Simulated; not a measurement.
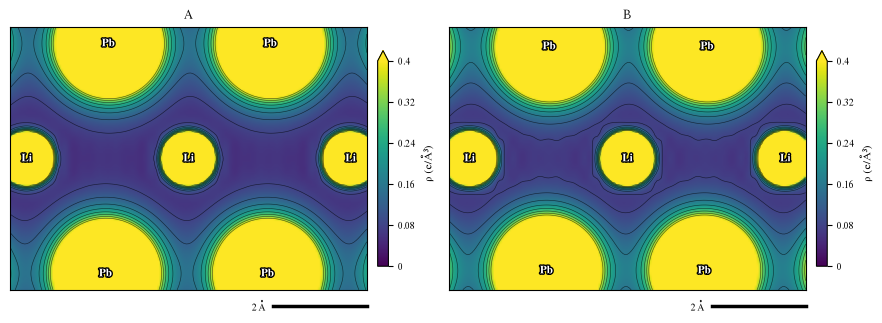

LiPb. The valence pseudo-density of two cells that differ in size, on the (11̄0) plane of each (indices in the axes of the calculation cell), at one length scale and on one colour scale; one has 19.0 and the other 20.6 Å³ an atom.

Space group R-3m; computed without spin polarisation.

Computed with DFT r2SCAN, scalar-relativistic, plane waves, PAW.

In a PAW calculation such maps are meaningful between the atoms, not at the nuclei.

The larger cell:

```xyz
2
Lattice="2.4312 1.4036 2.0111 -2.4312 1.4036 2.0111 0.0000 -2.8073 2.0111" Properties=species:S:1:pos:R:3 pbc="T T T"
Li    0.0000    0.0000    3.0167
Pb    0.0000    0.0000    0.0000
```

The smaller cell: a = 3.365 Å, b = 3.365 Å, c = 3.365 Å, α = 89.50°, β = 89.50°, γ = 89.50°.

Question: Which panel shows the smaller cell, and what does the compression change?

Answer: Panel B is the smaller cell, by 7 % in volume. From the larger cell to the smaller, the shortest Li–Pb contact goes from 2.98 to 2.91 Å, and the density at its midpoint from 0.16 to 0.18 e/Å³; the pressure goes from 3.3 to 8 GPa.

Time and hardware: of two timed runs behind this (r2SCAN single point; inputs of 2 atoms), the shorter took 21 s of wall time and the longer 23 s, on one thread of Arm Neoverse V1. The hosts were shared, so the times are rough. The program was a development build.
